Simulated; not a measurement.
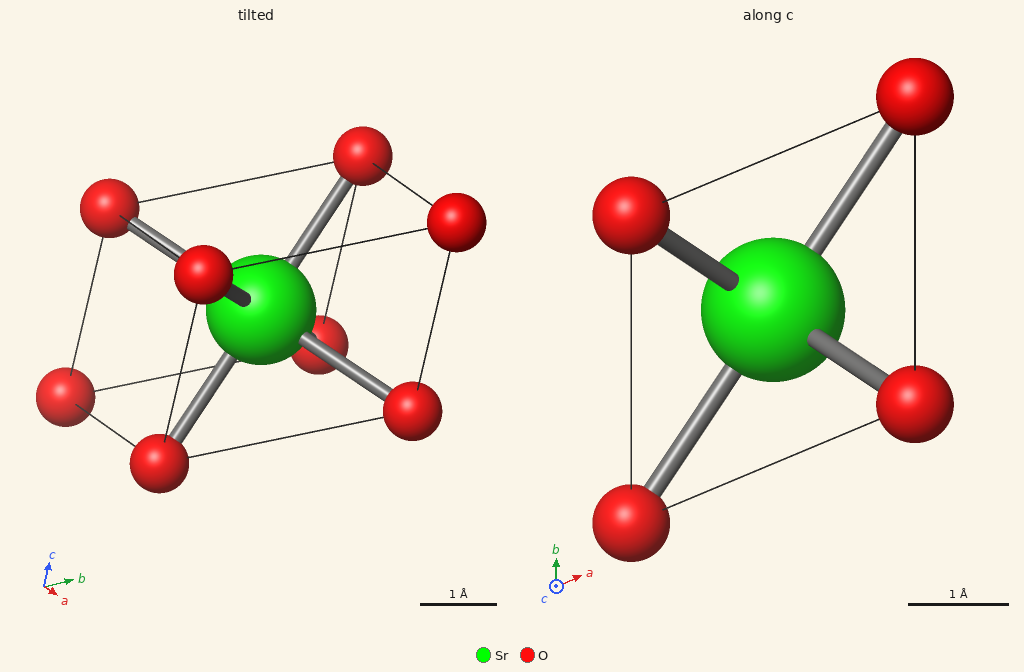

A ball-and-stick rendering, viewed slightly off an axis and along the c axis. The lines enclose the simulation cell; boundary atoms appear with their images.

Input deck:
```yaml
crystal:
  lattice:
    - [0.0, 2.4274210572, 2.5798927168]
    - [2.4274210572, 0.0, 2.5798927168]
    - [2.4274210572, 2.4274210572, 0.0]
  atoms:
    - { symbol: Sr, position: [0.5, 0.5, 0.5] }
    - { symbol: O, position: [0.0, 0.0, 0.0] }
kpoints:
  mp_grid: { grid: [8, 8, 8] }
  band_path:
    path:
      - [0.0, 0.0, 0.0]
      - [0.5, 0.0, 0.5]
      - [0.625, 0.25, 0.625]
      - [0.375, 0.375, 0.75]
      - [0.5, 0.5, 0.5]
      - [0.5, 0.25, 0.75]
      - [0.0, 0.5, 0.5]
    npoints: 1
hamiltonian:
  xc: r2scan
scf:
  occupations: { method: fixed }
  n_extra_bands: 4
output:
  forces: true
  stress: true
  eigenvalues: true
  write_density: true
  write_potential: true
  elf: true
  volumetric_format: npy
```
Run as:
```sh
dft run input.yaml --threads 4 --pin off --max-ram 5529MiB --backend cpu --events-out ev --progress --plain --runs-dir out
```

Electronic-structure method: DFT, r2SCAN, plane waves, PAW. Parameters: plane waves to 500 eV, an 8×8×8 mesh of k-points, no spin polarisation.

Q: Classify it as metallic or gapped, with the value.

A: An insulator at this level, with a gap of 3.47 eV, direct.

Q: How far is the cell from zero pressure?

A: The computed pressure is 16.1 GPa (compressed: it would expand). The stress isn't hydrostatic: its largest component is 20.8 GPa in size.

Source of the structure: a structure based on an entry of the Crystallography Open Database. The cell was then strained or its atoms displaced on purpose. A calculation with the program used it as input.

At this level of theory the cell isn't at rest (compressed, at 16 GPa), so its distances can differ from those at equilibrium, the more so the softer the solid.

Timing: the r2SCAN single point behind this (2 atoms in its input) took 0.76 s of wall time on 4 threads of Intel Xeon 6975P-C (Granite Rapids), with a peak memory of 0.4 GiB. The host was shared with other jobs. The program was a development build.
